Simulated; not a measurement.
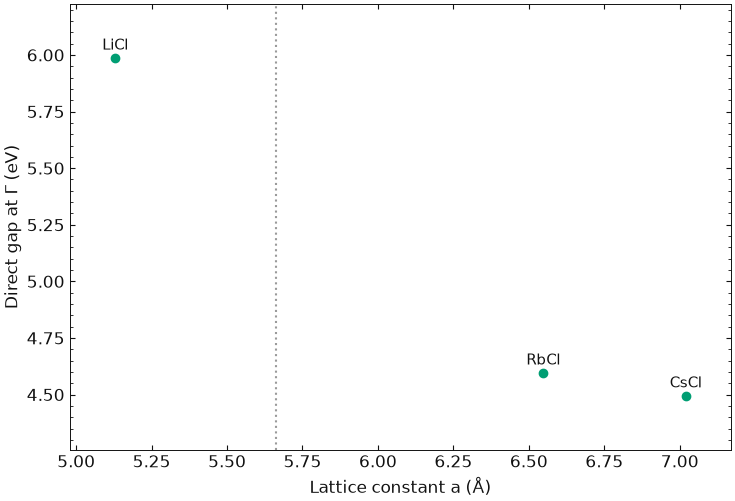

Direct gap at Γ, for four rocksalt crystals against the lattice constant, each in its database cell. All by LAPW with LDA, without spin-orbit coupling, no moments; potentials: all-electron LAPW.

```
compound  a (Å)  k mesh  Γ (eV)
    LiCl  5.130   9×9×9    5.99
    RbCl  6.548   6×6×6    4.60
    CsCl  7.020   8×8×8    4.49
```

Question: NaCl (a = 5.663 Å, dotted line) is left out. Estimate its value at Γ.

Answer: A straight line through the other values at Γ gives 5.50 eV. The run gives 4.65 eV at Γ, so the line misses by 0.85 eV: a straight line in the lattice constant doesn't capture this level.

Question: How does the value at Γ change from Li to Cs?

Answer: LiCl 5.99, NaCl 4.65, RbCl 4.60 and CsCl 4.49 eV: it falls by 1.49 eV overall, and NaCl and RbCl lie too close to rank.

LDA, GGA and most meta-GGA functionals understate gaps. CsCl: spin-orbit coupling is left out, which matters for Cs. The usual form of CsCl is CsCl-type. The cells aren't all at rest for this functional, so they lie at different pressures.

Timing: 4 timed runs behind this (inputs of 2 atoms) needed 2.8 to 8.5 s of wall time each, on one thread of Arm Neoverse V2 (where recorded). For example: LDA band structure, 2.8 s. Some hosts were shared with other jobs. The program was a development build.
